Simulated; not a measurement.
# Calculations on ScPt₃

## 1. Vibrations

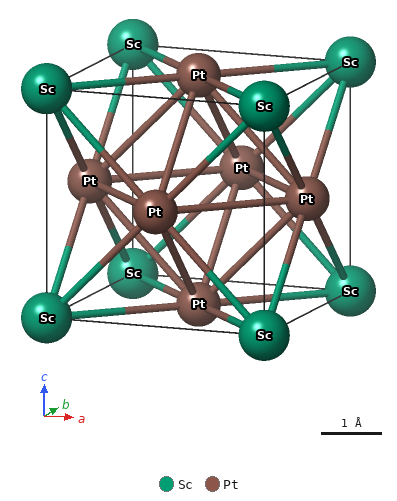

Lattice vibrations of crystalline ScPt₃, at the zone centre. The picture is a ball-and-stick view of the cell of the calculation, seen slightly off an axis.

Method: DFT PBEsol, scalar-relativistic, plane waves, PAW.

The input:
```yaml
crystal:
  lattice:
    - [3.9536871339, 0.0, 0.0]
    - [0.0, 3.9536871339, 0.0]
    - [0.0, 0.0, 3.9536871339]
  atoms:
    - { symbol: Sc, position: [0.0, 0.0, 0.0] }
    - { symbol: Pt, position: [0.0, 0.5, 0.5] }
    - { symbol: Pt, position: [0.5, 0.0, 0.5] }
    - { symbol: Pt, position: [0.5, 0.5, 0.0] }
basis:
  ecutwfc: 420
kpoints:
  mp_grid: { grid: [10, 10, 10] }
hamiltonian:
  xc: pbesol
scf:
  occupations: { method: fermi_dirac, width: 0.15 }
output:
  eigenvalues: true
phonons:
  method: dfpt
  eigenvectors: true
```

Run as
```bash
dft run input.yaml --threads 1 --pin off --max-ram 3072MiB --backend cpu --events-out ev --progress --plain --runs-dir out
```

The frequencies depend somewhat on the k-mesh and the smearing.

### List the optical modes.

The calculation's cell holds 4 atoms, so there are 9 optical modes, in 3 levels. The optical modes span T₂u + 2T₁u. No level is unstable.

```json
{"level": "1", "symmetry": "T₂u", "frequency (cm⁻¹)": "125", "activity": "silent"}
{"level": "2", "symmetry": "T₁u", "frequency (cm⁻¹)": "161", "activity": "infrared-active"}
{"level": "3", "symmetry": "T₁u", "frequency (cm⁻¹)": "233", "activity": "infrared-active"}
```

In this calculation the crystal has no gap, so free carriers would screen its infrared response.

The modes drawn as arrows (one member of each degenerate set):

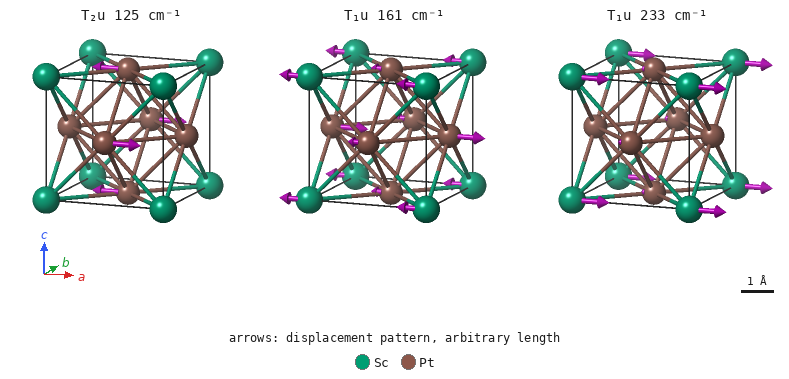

## 2. Vibrations

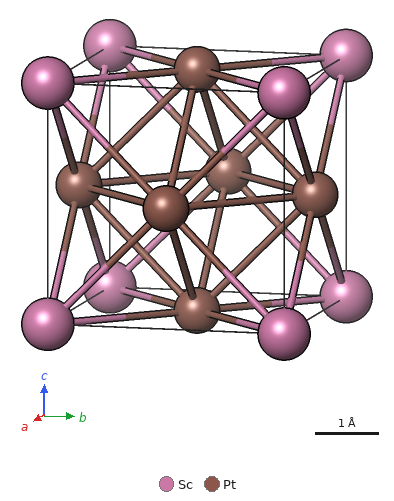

Phonons of a crystal of ScPt$_{3}$ at 0.98 times its rest volume, space group Pm-3m (No. 221), at the zone centre. A ball-and-stick model of the cell of the calculation, seen slightly off an axis.

The calculation used DFT PBEsol, scalar-relativistic, plane waves, PAW.

Input file:
```yaml
crystal:
  lattice:
    - [3.9271515214, 0.0, 0.0]
    - [0.0, 3.9271515214, 0.0]
    - [0.0, 0.0, 3.9271515214]
  atoms:
    - { symbol: Sc, position: [0.0, 0.0, 0.0] }
    - { symbol: Pt, position: [0.0, 0.5, 0.5] }
    - { symbol: Pt, position: [0.5, 0.0, 0.5] }
    - { symbol: Pt, position: [0.5, 0.5, 0.0] }
basis:
  ecutwfc: 420
kpoints:
  mp_grid: { grid: [10, 10, 10] }
hamiltonian:
  xc: pbesol
scf:
  occupations: { method: fermi_dirac, width: 0.15 }
output:
  eigenvalues: true
phonons:
  method: dfpt
  eigenvectors: true
```

Launched with:
```bash
dft run input.yaml --threads 1 --pin off --max-ram 3072MiB --backend cpu --events-out ev --progress --plain --runs-dir out
```

The frequencies depend somewhat on the k-mesh and the smearing.

Question: Which optical modes does it have, at what frequencies, and is it stable there?

Answer: The calculation's cell holds 4 atoms, so there are 9 optical modes, in 3 levels. The optical modes span T₂u + 2T₁u. No level is unstable.

| level | symmetry | frequency (cm⁻¹) | activity |
| --- | --- | --- | --- |
| 1 | T₂u | 131 | silent |
| 2 | T₁u | 169 | infrared-active |
| 3 | T₁u | 245 | infrared-active |

In this calculation the crystal has no gap, so free carriers would screen its infrared response.

The displacement patterns (one member of each degenerate set):

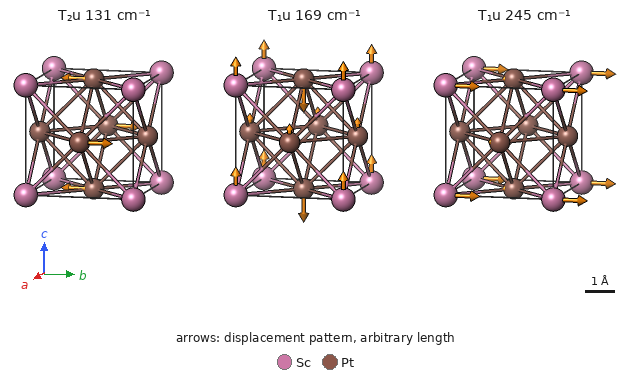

## 3. Softest mode

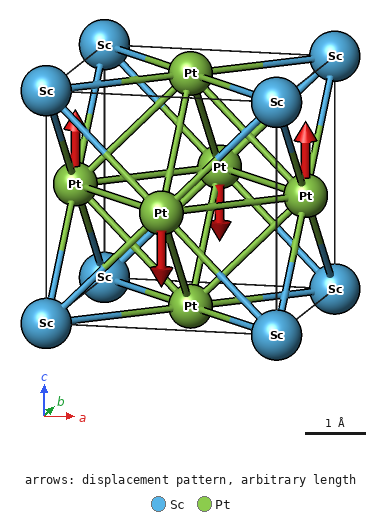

The lowest optical mode of a crystal of ScPt3 at 1.02 times its rest volume, space group Pm-3m (No. 221), at the zone centre. The red arrows give the relative displacements of the atoms. Style: ball-and-stick. Shown: the cell of the calculation, slightly off an axis.

All numbers below come from DFT PBEsol, scalar-relativistic, plane waves, PAW.

Input file:
```yaml
crystal:
  lattice:
    - [3.9798712555, 0.0, 0.0]
    - [0.0, 3.9798712555, 0.0]
    - [0.0, 0.0, 3.9798712555]
  atoms:
    - { symbol: Sc, position: [0.0, 0.0, 0.0] }
    - { symbol: Pt, position: [0.0, 0.5, 0.5] }
    - { symbol: Pt, position: [0.5, 0.0, 0.5] }
    - { symbol: Pt, position: [0.5, 0.5, 0.0] }
basis:
  ecutwfc: 420
kpoints:
  mp_grid: { grid: [10, 10, 10] }
hamiltonian:
  xc: pbesol
scf:
  occupations: { method: fermi_dirac, width: 0.15 }
output:
  eigenvalues: true
phonons:
  method: dfpt
  eigenvectors: true
```

Launched with:
```bash
dft run input.yaml --threads 1 --pin off --max-ram 3072MiB --backend cpu --events-out ev --progress --plain --runs-dir out
```

The frequencies depend somewhat on the k-mesh and the smearing.

### Is this crystal at a minimum with respect to the drawn distortion?

Yes: this softest mode has a real frequency, and so have all others here. That speaks for this wave vector alone: the rest of the zone isn't judged here. This is the T₂u mode (triply degenerate; one member of the set is drawn) at 120 cm⁻¹, the lowest optical level, silent by symmetry (neither infrared- nor Raman-active). The Sc atoms stay at rest; atoms of one kind move against one another, with no net shift of their sublattice.

Cost: 3 timed runs behind this (PBEsol phonon) took 3.9 to 4.6 min of wall time each, on one thread of Arm Neoverse V1. The hosts were shared, and the program was a development build.
